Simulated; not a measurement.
# SnO: 6 runs along one coordinate

System: SnO (4 atoms in the cell).
Method: DFT PBE+D3(BJ), scalar-relativistic, plane waves, PAW, no spin polarisation.

The 6 runs differ only in the geometry, by a shift of atoms along one path in a fixed cell. The shift s is measured from run 4: Sn2 moves along the Cartesian direction (−0.58, −0.58, −0.58), and Sn1 with it in fixed proportion. The structure derives from an entry of the Crystallography Open Database.

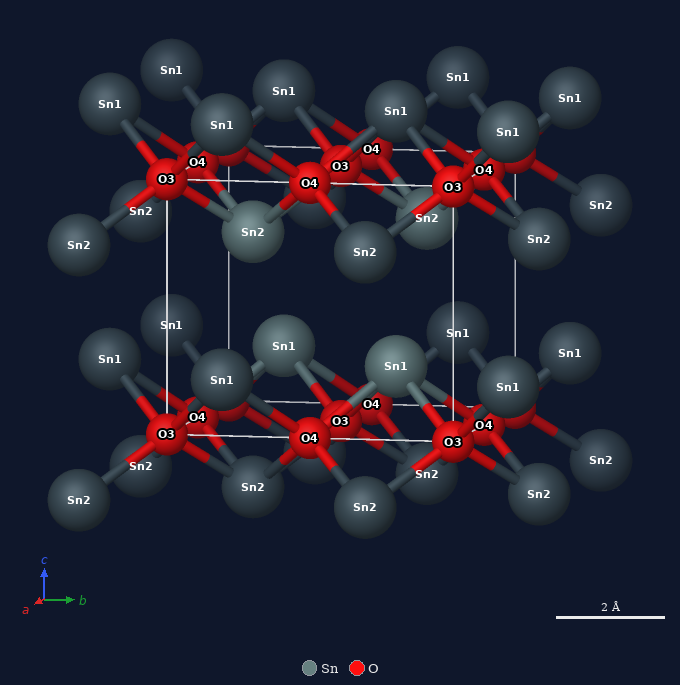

Figure 1. The structure of run 4 (ball-and-stick view of the cell 2 times as large as that of the calculation, set on its symmetry axes, seen slightly off an axis; neighbours outside the cell are drawn fainter; atoms are numbered from 1 in the order of the input).

**Input of run 4**
```yaml
crystal:
  lattice:
    - [3.837096323, 0.0, 0.0]
    - [0.0, 3.837096323, 0.0]
    - [0.0, 0.0, 4.7621286275]
  atoms:
    - { symbol: Sn, position: [0.0169273586, 0.5169273586, 0.2568814697] }
    - { symbol: Sn, position: [0.5169273586, 0.0169273586, 0.7703970481] }
    - { symbol: O, position: [0.0, 0.0, 0.0] }
    - { symbol: O, position: [0.5, 0.5, 0.0] }
basis:
  ecutwfc: 420
kpoints:
  mp_grid: { grid: [12, 12, 10] }
hamiltonian:
  xc: pbe
  dispersion: d3bj
scf:
  occupations: { method: gaussian, width: 0.15 }
output:
  forces: true
  stress: true
  eigenvalues: true
```

Command:
```bash
dft run input.yaml --threads 1 --pin off --max-ram 2560MiB --backend cpu --events-out ev --progress --plain --runs-dir out
```

Run 5 differs from it as follows:
```diff
-    - { symbol: Sn, position: [0.0169273586, 0.5169273586, 0.2568814697] }
-    - { symbol: Sn, position: [0.5169273586, 0.0169273586, 0.7703970481] }
+    - { symbol: Sn, position: [0.0112849057, 0.5112849057, 0.2523350501] }
+    - { symbol: Sn, position: [0.5112849057, 0.0112849057, 0.7658506285] }
```

**Results, with one run withheld**

| run | shift s of Sn2 (Å) | free energy per atom, from the lowest run given (meV) | pressure (GPa) | force along the path (eV/Å) |
| --- | --- | --- | --- | --- |
| 1 | −0.1500 | 68.42 | 2.70 | 2.702 |
| 2 | −0.1125 | 45.32 | 1.96 | 2.234 |
| 3 | −0.0750 | 26.42 | 1.35 | 1.803 |
| 4 | 0.0000 | 0.00 | 0.47 | 1.031 |
| 5 | 0.0375 | ? | ? | ? |
| 6 | 0.2625 | 11.40 | 0.85 | −1.405 |

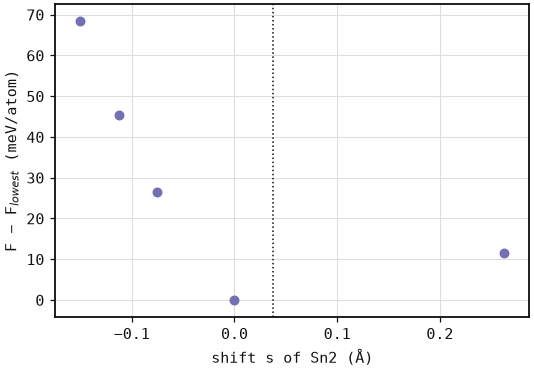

Figure 2. Free energy per atom of the runs given; the dotted line marks run 5.

What should run 5 give?

A cubic polynomial in the coordinate, fitted to the 5 runs given, misses them by at most 0.04 meV per atom. With x = s + 0.0150, it reads F = 4.0966 − 291.95 x + 1294.4 x² − 531.47 x³ (meV per atom). At run 5 it gives −7.74 meV per atom, and the run itself gives −8.00. The slope of the fit gives a force −dF/ds of 0.642 eV/Å along the path (summed over the atoms that move), and the printed forces give 0.677 eV/Å. The fit has its minimum at s = 0.1069 Å.

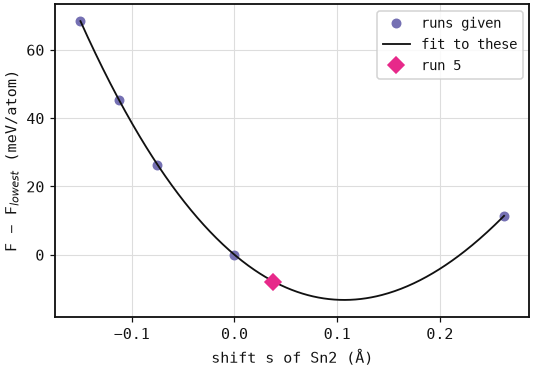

Figure 3. The fit and the withheld run.

**Output, shortened to warnings, some set-up lines, iterations and results (run 5)**
```
Basis set: ecut = 420 eV, 1359 PW (Γ), exchange–correlation on 54×54×64 points (8 copies of the dense FFT grid, shifted against one another)
Symmetry: 2 space group operations
k-points: 398 of 1440 (time reversal used)
Initial density: superposition of atomic densities (neutral atoms: chi_scale 0, normalization atom), corrected by the library's trained network
[...]
SCF iter   1: F=—  HF=-13184.284984 eV  |F-HF|=—  |Δ(HF+E_count)|=         —  Δρ=1.64e-3  dr2=7.84e-4  ethr=1.77e-3  ⟨swp⟩=5.5  Hψ=42628  notcnv=0
SCF iter   2: F=—  HF=-13184.284588 eV  |F-HF|=—  |Δ(HF+E_count)|=   3.96e-4  Δρ=9.12e-4  dr2=3.72e-4  ethr=1.96e-6  ⟨swp⟩=2.1  Hψ=20727  notcnv=0
SCF iter   3: F=—  HF=-13184.284853 eV  |F-HF|=—  |Δ(HF+E_count)|=   2.65e-4  Δρ=4.74e-4  dr2=9.10e-5  ethr=9.31e-7  ⟨swp⟩=3.0  Hψ=17566  notcnv=0
SCF iter   4: F=—  HF=-13184.284899 eV  |F-HF|=—  |Δ(HF+E_count)|=   4.62e-5  Δρ=1.62e-4  dr2=1.32e-5  ethr=2.27e-7  ⟨swp⟩=2.0  Hψ=13536  notcnv=0
SCF iter   5: F=—  HF=-13184.284899 eV  |F-HF|=—  |Δ(HF+E_count)|=   4.26e-7  Δρ=7.27e-5  dr2=3.55e-6  ethr=3.30e-8  ⟨swp⟩=2.5  Hψ=17523  notcnv=0
SCF iter   6: F=—  HF=-13184.284900 eV  |F-HF|=—  |Δ(HF+E_count)|=   8.18e-7  Δρ=1.18e-5  dr2=1.01e-7  ethr=8.87e-9  ⟨swp⟩=2.0  Hψ=17507  notcnv=0
SCF iter   7: F=-13184.284900 eV  HF=-13184.284900 eV  |F-HF|=1.84e-8  |Δ(HF+E_count)|=   9.17e-8  Δρ=6.25e-6  dr2=2.61e-8  ethr=2.50e-10  ⟨swp⟩=5.1  Hψ=33170  notcnv=0
SCF 1 converged in 7 iterations: F = -13184.284900 eV  dr2 = 2.61e-8
SCF converged after 7 iterations
Free energy (F): -13184.284900 eV
Harris-Foulkes:  -13184.284900 eV  (|F-HF|=1.84e-8)
Internal energy: -13184.283713 eV  (E = F + TS)
E sigma→0 (E₀):  -13184.284306 eV
Entropy (-TS):   -0.001187 eV (-0.297 meV/atom)
Fermi energy:    10.000722 eV
--- Per-component energies (eV) ---
  E_band       = -184.074785
  E_kinetic    = 723.550313
  E_local      = -2614.632101  (includes V_loc(G=0)·N_el)
  E_nonlocal   = 32.074249
  E_hartree    = 1418.703442
  E_xc         = -912.878001
  E_vxc        = -380.524128  (∫ρ·V_xc dr)
  E_paw        = -8588.972709  (= ΣΔE_a)
  E_vpaw       = -781.958594  (= ΣTr[D̂ρ^β])
  E_aug_tail   = 0.004797  (compensation charges beyond the density's cutoff)
  E_ewald      = -3241.194688
  E_disp       = -0.939014  (pairwise vdW)
  E_smearing   = -0.001187  (= −TS)
  E_closure    = 0.000000  (closes the sum)
  Σ components = -13184.284900   (vs F -13184.284900, Δ=0.00e0)
--- Forces (eV/Å), atoms counted from 1 ---
  atom   1  Sn    -0.11776375    -0.11776375    -0.24527677
  atom   2  Sn    -0.17612849    -0.17612849    -0.33944137
  atom   3  O      0.18105811     0.11284448     0.29236153
  atom   4  O      0.11284448     0.18105811     0.29236153
  max |Σ_I F_I| component: 1.03e-5 eV/Å
--- Stress (GPa, compression-positive) ---
        0.256980      -0.019101       0.101915
       -0.019101       0.256980       0.101915
        0.101915       0.101915       0.101974
  P = ⅓ Tr σ = 0.2053 GPa (2.053 kbar)
```

Run times: 6 timed runs behind this (PBE+D3(BJ) single point; inputs of 4 atoms) took 26 to 52 s of wall time each (median 27 s), on one thread of Arm Neoverse V2 or Intel Xeon 6975P-C (Granite Rapids). The hosts were shared with other jobs. The program was a development build.
